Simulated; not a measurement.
**Band-structure calculation, with input and output: LiFeAs**

- system: LiFeAs (P4/nmm, 6 atoms in the cell)
- method: DFT PBE, scalar-relativistic, plane waves, PAW, spin-polarised

The structure derives from an entry of the Crystallography Open Database. Figures and captions count atoms from 1; the log counts them from 0 in places.

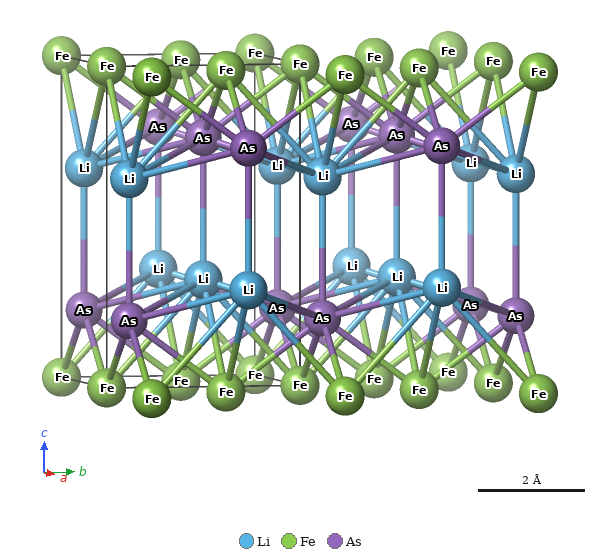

*The structure as given in the input (ball-and-stick view of the cell of the calculation, repeated 2 × 2 × 1, seen at an oblique angle).*

## Summary

- outcome: converged
- space group (tolerance 0.01 Å): P4/nmm (129)
- electrons treated: 68
- free energy: −19085.2792 eV
- Fermi energy: 10.902 eV
- gap on the k-point mesh: none (metallic)
- net moment of the cell: 0.69 μB
- integrated absolute moment: 0.93 μB
- pressure: −0.02 GPa
- largest force (length of the vector): 0.003 eV/Å
- hardware: 4 threads of Arm Neoverse V1, 24 GiB of memory available, shared host
- wall time: 61 s (CPU time 4 min)
- peak memory: 1.3 GiB

## Notes

Warnings of the run: the state was not tested for a lower one.

## Input file
```yaml
crystal:
  lattice:
    - [3.775703539, 0.0, 0.0]
    - [0.0, 3.775703539, 0.0]
    - [0.0, 0.0, 6.1239991589]
  atoms:
    - { symbol: Li, position: [0.5, 0.0, 0.66664255] }
    - { symbol: Li, position: [0.0, 0.5, 0.33335745] }
    - { symbol: Fe, position: [0.0, 0.0, 0.0], spin: 0.43 }
    - { symbol: Fe, position: [0.5, 0.5, 0.0], spin: 0.43 }
    - { symbol: As, position: [0.5, 0.0, 0.2254600051] }
    - { symbol: As, position: [0.0, 0.5, 0.7745399949] }
basis:
  ecutwfc: 420
  ecutrho_ratio: 4
kpoints:
  mp_grid: { grid: [10, 10, 6] }
  band_path:
    path:
      - [[0.0, 0.0, 0.0], [0.0, 0.5, 0.0], [0.5, 0.5, 0.0], [0.0, 0.0, 0.0], [0.0, 0.0, 0.5], [0.0, 0.5, 0.5], [0.5, 0.5, 0.5], [0.0, 0.0, 0.5]]
      - [[0.0, 0.5, 0.0], [0.0, 0.5, 0.5]]
      - [[0.5, 0.5, 0.0], [0.5, 0.5, 0.5]]
    npoints: 14
hamiltonian:
  xc: pbe
scf:
  occupations: { method: gaussian, width: 0.05 }
  lower_state_search: "off"
  n_extra_bands: 27
output:
  forces: true
  stress: true
  eigenvalues: true
  populations: true
  dos: { projected: true, de: 0.02, nscf_kmesh: { grid: [15, 15, 9] } }
  bader: true
magnetization:
  spin_polarized: true
checkpoint:
  read: start.run
  write: ck
  compress: false
  write_wavefunctions: false
  write_every: 100000
```

Run as:
```bash
dft run input.yaml --threads 4 --pin off --max-ram 10240MiB --backend cpu --events-out ev --progress --plain --runs-dir out
```

## The program's output
```
Warning: checkpoint.read: spin seed differs: saved 96fc8bd1515e…, current 5db519a64c7a…; the loaded state replaces the seed-built initial guess (but the starting_ns of a DFT+U solve that opens without the state's occupation matrices), so the run may converge into the producing seed's basin, or, where the symmetry group that follows from this deck's starting moments and starting_ns does not hold the saved magnetisation, lose that magnetisation at its first build. Where atoms have moved since the state was saved, this difference can also decide whether moments are moved with them. A self-consistent run of this deck without the state starts from its starting moments and, under a DFT+U term, its starting_ns
scf.n_extra_bands = 27 over 34 filled bands (N_el = 68.0): the run solves 61 bands
Engine: dft, aarch64-unknown-linux-gnu
Pseudopotentials: kind: paw
Pseudopotential: Li, paw, valence charge 3, recommended cutoff 420 eV (normal), Li.paw
Pseudopotential: Fe, paw, valence charge 16, recommended cutoff 420 eV (normal), Fe.paw
Pseudopotential: As, paw, valence charge 15, recommended cutoff 420 eV (normal), As.paw
Functional definition: PBE
  parameter kappa = 0.804
  parameter beta = 0.06672455060314922
  exchange = pbe_x(kappa = kappa, mu = beta*pi^2/3)
  correlation = pbe_c(beta = beta)
Crystal: 6 atoms, lattice volume = 87.303 Å³
Basis set: ecut = 420 eV, 1701 PW (Γ), exchange–correlation on 54×54×90 points (8 copies of the dense FFT grid, shifted against one another)
Bands: 61, of which v1, the nominal top of the filled ones, is band 34 counted from 1 (33 counted from 0)
Symmetry: 16 space group operations
Space group: P4/nmm (ITA 129), of the structure as read, at distance tolerance 4.4e-5 Å
Magnetic group: BNS 129.411 (UNI 1071), of the structure as read, at distance tolerance 4.4e-5 Å
k-points: 84 of 600
Non-local potential: Li, projectors of the file, l = 0: 3, l = 1: 2, l = 2: 1
Non-local potential: Fe, projectors of the file, l = 0: 3, l = 1: 2, l = 2: 3, l = 3: 1
Non-local potential: As, projectors of the file, l = 0: 2, l = 1: 2, l = 2: 3, l = 3: 1
PAW form: soft (Blöchl's): semilocal exchange-correlation on the pseudo side does not see the compensation charge
PAW one-centre angular grid: Li, 110 points (default); XC on 64 Gauss nodes
PAW one-centre angular grid: Fe, 590 points (default); XC on 64 Gauss nodes
PAW one-centre angular grid: As, 590 points (default); XC on 64 Gauss nodes
Initial density: read from a saved state, or passed on in memory by an earlier SCF of this step, an earlier step, the calling program or the single point that the run made first
Stability of the state it starts from, as read at its close in the collinear treatment: not read negative (Ritz values of 1 − χ₀K, real part plus size of imaginary part, from 0.47 to 1.1, by its mixing steps under the symmetry group of the SCF that read it); its run was given moments
Starting moments: Σ|m| = 0.86 μB on 2 of 6 sites; this step starts from the density that it was given
Initial wavefunctions: pseudopotential atomic-orbital guess
Functional: x = pbe(κ = 0.804, μ = 0.2195149727645171), c = pbe(β = 0.06672455060314922)
iter 1 solved again at ethr=8.22e-8 eV; its pass at ethr=3.10e-3 eV (dr2=5.59e-5 eV) is discarded
SCF iter   1: F=—  HF=-19085.279229 eV  |F-HF|=—  |Δ(HF+E_count)|=         —  Δρ=2.31e-7 (↑2.31e-7 ↓2.18e-7)  dr2=3.78e-11  dr2_m=2.50e-13  M=0.691 μB ∫|m|=0.933 μB  β_m=0.30  ethr=8.22e-8  ⟨swp⟩=5.4  Hψ=73486  notcnv=0  defer=4
eigensolver tolerance schedule: the retry pair's looser diagonalisation over-reported the residual by 1480116.64 of it (diagonalisation noise at an unbounded share of the residual, at the tolerance the schedule requests for it); recorded, not acted on — ethr = c·dr2/N_el stays at c = 1.0e-1
preconditioner: auto → Kerker (q_TF=auto, 2.617 Å⁻¹)  [metal: Δε(μ)=0.005 eV  Ē_g=13.862 eV  σ=0.050 eV  W_gap=0.06  n_scr=28 (ndim 8)  ℏωp=21.0 eV  f_vac=0.029  D(μ)=3.10/eV (n_scr^D=20)]
spin=Collinear: Kerker preconditioning applied to the charge; magnetization (m = ρ↑ − ρ↓) channel mixes plain (no charge-response kernel on spin).
SCF iter   2: F=-19085.279229 eV  HF=-19085.279229 eV  |F-HF|=4.73e-11  |Δ(HF+E_count)|=   5.48e-7  Δρ=1.16e-7 (↑1.16e-7 ↓1.12e-7)  dr2=2.04e-11  dr2_m=2.80e-14  M=0.691 μB ∫|m|=0.933 μB  ethr=1.00e-12  ⟨swp⟩=8.9  Hψ=39848  notcnv=0
SCF 1 converged in 2 iterations: F = -19085.279229 eV  dr2 = 2.04e-11
  greatest PAW one-centre occupation: 1.001 electrons in one spin orbital (limit 2), on the Fe atom at site 3 (counted from 0), in its partial waves of l = 1
NSCF: frozen V_eff on 129 k-points
NSCF: frozen V_eff on 180 k-points
SCF converged after 2 iterations
Magnetization: 0.6911 μB (34.3455 up, 33.6545 down)
Absolute magnetization: 0.9312 μB (∫|ρ↑−ρ↓|, with the PAW one-centre terms)
Spin contamination: 0.0164 ħ² per cell (⟨S²⟩ above its minimum at these occupations)
Per-site moments (μB) at R_I (Å): [(-0.005754506146500927, 1.1144931327291965), (-0.00575450614650105, 1.1144931327291967), (0.39068224008234853, 0.9647883312456159), (0.39068224008234814, 0.9647883312456159), (-0.025466379706742332, 0.9647883312456159), (-0.025466379706741947, 0.9647883312456159)]
Free energy (F): -19085.279229 eV
Harris-Foulkes:  -19085.279229 eV  (|F-HF|=4.73e-11)
Internal energy: -19085.275349 eV  (E = F + TS)
E sigma→0 (E₀):  -19085.277289 eV
Entropy (-TS):   -0.003880 eV (-0.647 meV/atom)
Fermi energy:    10.901856 eV
--- Per-component energies (eV) ---
  E_band       = -1233.080871
  E_kinetic    = 964.517772
  E_local      = -11589.763588  (includes V_loc(G=0)·N_el)
  E_nonlocal   = -972.073844
  E_hartree    = 5510.453258
  E_xc         = -419.265286
  E_vxc        = -494.830930  (∫ρ·V_xc dr)
  E_paw        = -6446.275140  (= ΣΔE_a)
  E_vpaw       = -161.839267  (= ΣTr[D̂ρ^β])
  E_aug_tail   = 0.001915  (compensation charges beyond the density's cutoff)
  E_ewald      = -6132.870436
  E_smearing   = -0.003880  (= −TS)
  E_closure    = 0.000000  (closes the sum)
  Σ components = -19085.279229   (vs F -19085.279229, Δ=0.00e0)
--- Forces (eV/Å), atoms counted from 1 ---
  atom   1  Li     0.00000000     0.00000000    -0.00227296
  atom   2  Li    -0.00000000     0.00000000     0.00227296
  atom   3  Fe     0.00000000     0.00000000    -0.00000000
  atom   4  Fe    -0.00000000     0.00000000     0.00000000
  atom   5  As     0.00000000     0.00000000    -0.00340919
  atom   6  As    -0.00000000     0.00000000     0.00340919
  max |Σ_I F_I| component: 4.34e-19 eV/Å
--- Stress (GPa, compression-positive) ---
       -0.005783       0.000000       0.000000
        0.000000      -0.005783      -0.000000
       -0.000000      -0.000000      -0.036639
  P = ⅓ Tr σ = -0.0161 GPa (-0.161 kbar)
--- Band table (eV; the first three rows and the last of 168) ---
  k-point 0 ↑: bands = ["-75.8858", "-75.8603", "-42.0857", "-42.0857", "-41.9673", "-41.9673", "-41.8826", "-41.8545", "-35.2851", "-35.2806", "-24.5322", "-24.5293", "-24.5196", "-24.5185", "-24.5107", "-24.5107", "-24.5106", "-24.5106", "-24.4940", "-24.4939", "-1.6930", "-0.1678", "5.3137", "6.7172", "7.3679", "7.3679", "8.3551", "8.4470", "8.4470", "9.8907", "10.0507", "10.7184", "10.7184", "10.7757", "11.6569", "12.4832", "13.8536", "13.8536", "14.1260", "15.7844", "15.9444", "16.7660", "16.8940", "16.8940", "18.5683", "20.1949", "20.5670", "20.5670", "21.5766", "22.3305", "22.3305", "22.7018", "23.4677", "24.0725", "26.1830", "26.1830", "26.3003", "28.0941", "28.0941", "28.1841", "29.2003"]
  k-point 1 ↑: bands = ["-75.8858", "-75.8603", "-42.0857", "-42.0857", "-41.9673", "-41.9673", "-41.8826", "-41.8545", "-35.2851", "-35.2806", "-24.5322", "-24.5293", "-24.5195", "-24.5185", "-24.5108", "-24.5108", "-24.5105", "-24.5105", "-24.4941", "-24.4939", "-1.6555", "-0.2469", "5.4727", "6.6992", "7.3349", "7.3349", "8.3553", "8.5037", "8.5037", "9.9120", "10.0637", "10.7471", "10.7471", "10.7756", "11.6569", "11.9423", "13.6102", "13.6102", "14.5947", "15.7896", "15.8200", "16.7817", "17.2902", "17.2902", "18.3616", "20.1928", "20.5659", "20.5659", "21.9438", "22.0460", "22.0460", "22.8465", "23.3720", "24.1634", "26.3354", "26.3354", "26.9891", "26.9891", "27.1089", "28.2131", "29.2714"]
  k-point 2 ↑: bands = ["-75.8858", "-75.8603", "-42.0857", "-42.0857", "-41.9673", "-41.9673", "-41.8826", "-41.8545", "-35.2850", "-35.2807", "-24.5322", "-24.5293", "-24.5195", "-24.5186", "-24.5109", "-24.5109", "-24.5105", "-24.5105", "-24.4941", "-24.4939", "-1.5684", "-0.4132", "5.8332", "6.6374", "7.2764", "7.2764", "8.3555", "8.6102", "8.6102", "9.9965", "10.0903", "10.7754", "10.8166", "10.8166", "11.1075", "11.6569", "13.1929", "13.1929", "15.2537", "15.5994", "15.7939", "16.8015", "18.1805", "18.1805", "18.2332", "19.5553", "20.1763", "20.1763", "21.9231", "21.9231", "22.8434", "23.2296", "24.0653", "24.2956", "24.9218", "24.9218", "27.4887", "28.1028", "28.1028", "28.1789", "28.5337"]
  k-point 83 ↓: bands = ["-75.4248", "-75.4248", "-41.6562", "-41.6562", "-41.5069", "-41.5069", "-41.4492", "-41.4492", "-35.2858", "-35.2858", "-24.5320", "-24.5320", "-24.5262", "-24.5262", "-24.5200", "-24.5200", "-24.5173", "-24.5173", "-24.4996", "-24.4996", "0.1667", "0.1667", "5.5685", "5.5685", "7.0408", "7.0408", "8.3915", "8.3915", "9.0225", "9.0225", "9.2921", "9.2921", "10.3713", "10.3713", "10.9376", "10.9376", "12.2348", "12.2348", "16.2653", "16.2653", "16.5923", "16.5923", "17.3477", "17.3477", "18.3170", "18.3170", "23.3861", "23.3861", "24.7447", "24.7447", "26.7130", "26.7130", "27.2706", "27.2706", "27.5041", "27.5041", "29.5004", "29.5004", "29.5418", "29.5418", "30.7386"]
--- Löwdin populations: 6 sites ---
  site symbol       q [e]    m [muB]
     0     Li      2.4076    -0.0072
     1     Li      2.4076    -0.0072
     2     Fe     15.7283     0.4102
     3     Fe     15.7283     0.4102
     4     As     15.5468    -0.0510
     5     As     15.5468    -0.0510
  spilling = 0.009335 (of n_electrons = 68.000000)
--- Bader charges: 6 sites ---
  site symbol  charge [e]  shift [e]    m [muB]
     0     Li      0.8537     0.0006    -0.0021
     1     Li      0.8537     0.0006    -0.0021
     2     Fe      0.0704     0.0026     0.4018
     3     Fe      0.0704     0.0026     0.4018
     4     As     -0.9241     0.0020    -0.0542
     5     As     -0.9241     0.0020    -0.0542
  estimated error of the sums over rays = 4.1e-4 e
```

## File bader_charges.tsv
```
# site	symbol	x_ang	y_ang	z_ang	partial_charge_e	electrons	volume_ang3	relative_density_drop	shared_charge_e	partial_wave_shift_e	spin_moment_mub
# quadrature_error_electrons = 4.1e-4
0	Li	1.8879	0.0000	4.0825	0.85372	2.14628	3.74	-	0.85372	0.00061	-0.00209
1	Li	0.0000	1.8879	2.0415	0.85373	2.14627	3.74	-	0.85373	0.00061	-0.00209
2	Fe	0.0000	0.0000	0.0000	0.07042	25.92958	12.82	-	0.07042	0.00263	0.40179
3	Fe	1.8879	1.8879	0.0000	0.07041	25.92959	12.82	-	0.07041	0.00264	0.40179
4	As	1.8879	0.0000	1.3807	-0.92414	33.92414	27.09	-	-0.92414	0.00203	-0.05416
5	As	0.0000	1.8879	4.7433	-0.92414	33.92414	27.09	-	-0.92414	0.00203	-0.05416
```

## File populations.tsv
```
# site	symbol	l	j	q_up	q_dn
# orbitals = lowdin
# n_electrons = 68.000000
# spilling = 0.009335
0	Li	0_1S	-	0.986587	0.986680
0	Li	0_2S	-	0.213601	0.220703
1	Li	0_1S	-	0.986587	0.986680
1	Li	0_2S	-	0.213601	0.220703
2	Fe	0_3S	-	0.988546	0.988705
2	Fe	0_4S	-	0.274519	0.271703
2	Fe	1_3P	-	2.996955	2.996988
2	Fe	2_3D	-	3.809191	3.401644
3	Fe	0_3S	-	0.988546	0.988705
3	Fe	0_4S	-	0.274519	0.271703
3	Fe	1_3P	-	2.996955	2.996988
3	Fe	2_3D	-	3.809191	3.401644
4	As	0_4S	-	0.824286	0.824453
4	As	1_4P	-	1.924599	1.975523
4	As	2_3D	-	4.999022	4.998916
5	As	0_4S	-	0.824286	0.824453
5	As	1_4P	-	1.924599	1.975523
5	As	2_3D	-	4.999022	4.998916
```

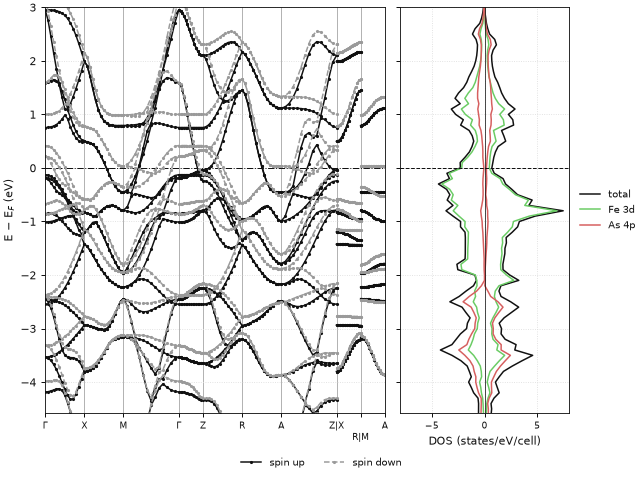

*Band structure along Γ–X–M–Γ–Z–R–A–Z|X–R|M–A and density of states (projected on Löwdin-orthogonalised atomic shells), with energies from the Fermi level.*

Bands cross the Fermi level: a metal at this level of theory.

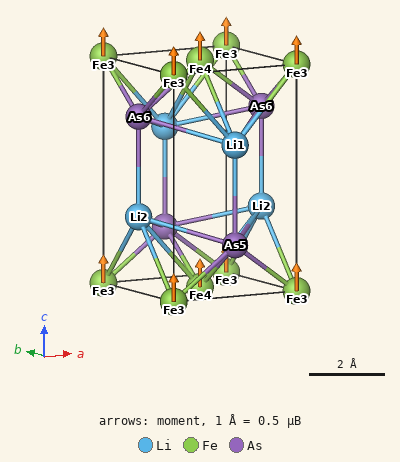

*Magnetic moments of the sites as orange arrows (ball-and-stick view of the cell of the calculation, seen at an oblique angle; atoms are numbered from 1 in the order of the input); small moments hardly show. The run is collinear, so the axis drawn is arbitrary.*

Site moments: Fe3, Fe4 (0.39 μB). They are counted near the atoms and needn't add up to the moment of the cell.

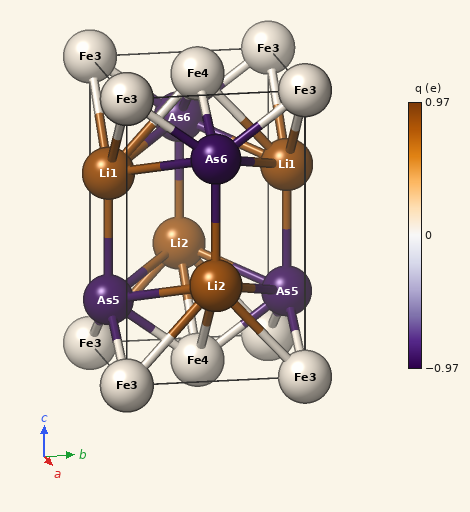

*Bader charges, as the colour of each atom (ball-and-stick view of the cell of the calculation, seen slightly off an axis; atoms are numbered from 1 in the order of the input).*

By element: Li +0.85, Fe +0.07 and As −0.92 e.
